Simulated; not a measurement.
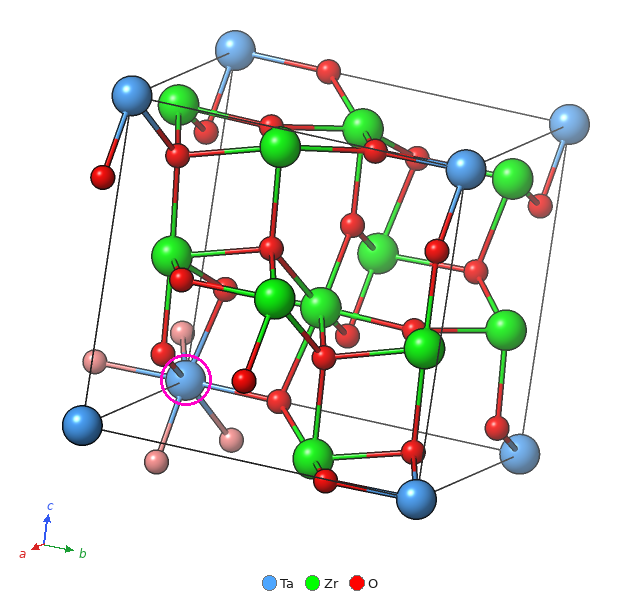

Structure drawing (ball-and-stick), viewed slightly off an axis. The lines enclose the simulation cell; boundary atoms appear with their images. The neighbours of the ringed atom that lie outside the box are added in fainter colours.

The cell is given by a = 6.73 Å, b = 7.31 Å, c = 7.31 Å, α = 90.92°, β = 116.26°, γ = 116.26°.

The composition is Zr$_{7}$TaO$_{16}$.

### What does the coordination shell of Zr look like?

Each Zr has seven O at about 2.0 to 2.3 Å. Some metal-metal contacts may not be counted.

### What element is marked by the ring, and how is it coordinated?

It is the only tantalum atom in the cell, bonded to seven O at about 2.0 to 2.2 Å.

### Describe the connectivity.

The bonds build a three-dimensional framework.

Starting structure: a structure listed in the Materials Project, repeated into a supercell with a point defect put in. The atoms were relaxed in a fixed cell with DFT PBEsol, scalar-relativistic, plane waves, PAW.

Timing: the PBEsol relaxation behind this (24 atoms in its input) took 99 s of wall time on 8 threads of Arm Neoverse N1, with a peak memory of 1.5 GiB. The host was shared, so the time is rough. The program was a development build.
